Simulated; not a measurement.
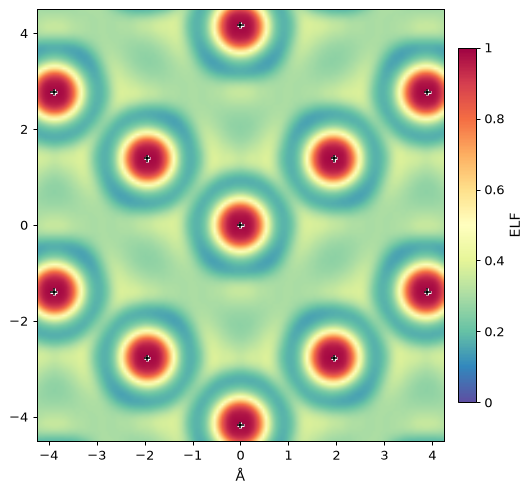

The ELF on a plane through atoms (crosses mark nuclei in the plane).

Method: Kohn-Sham DFT of a periodic cell, PBE, built-in PAW.

Candidates:
A. C, a = 4.17 Å, b = 2.41 Å, c = 3.75 Å, α = 90.00°, β = 111.10°, γ = 90.00°. Space group C2/m; a cell that goes back to a database of computed crystals (as listed there, or changed since), not necessarily the ambient phase; computed pressure about 22 GPa in this cell.
B. HfSiO$_{4}$, a = 6.59 Å, b = 6.59 Å, c = 5.98 Å, α = 90.00°, β = 90.00°, γ = 90.00°. Space group I4₁/amd; computed pressure about 5 GPa in this cell.
C. Co, a = 2.40 Å, b = 2.40 Å, c = 7.80 Å, α = 90.00°, β = 90.00°, γ = 120.00°. Space group P6₃/mmc; a cell that goes back to a database of computed crystals (as listed there, or changed since), not necessarily the ambient phase; computed pressure about 30 GPa in this cell; spin-polarised.

**Which system is this?**

Candidate C: Co on the (110) plane of the conventional cell, which holds Co. Co–Co (2.39 Å): the ELF is about 0.25 at the midpoint (no shared electron pair shows on this line).

Wall time of the runs: PBE single point (2 atoms), 1.9 s on 2 threads; PBE cell relaxation (2 runs, 4 to 12 atoms), 19 to 43 s each on 2 to 4 threads. They ran on Arm Neoverse V2. Each time covers all that its run computed. The hosts were shared, so the times are rough. The program was a development build.
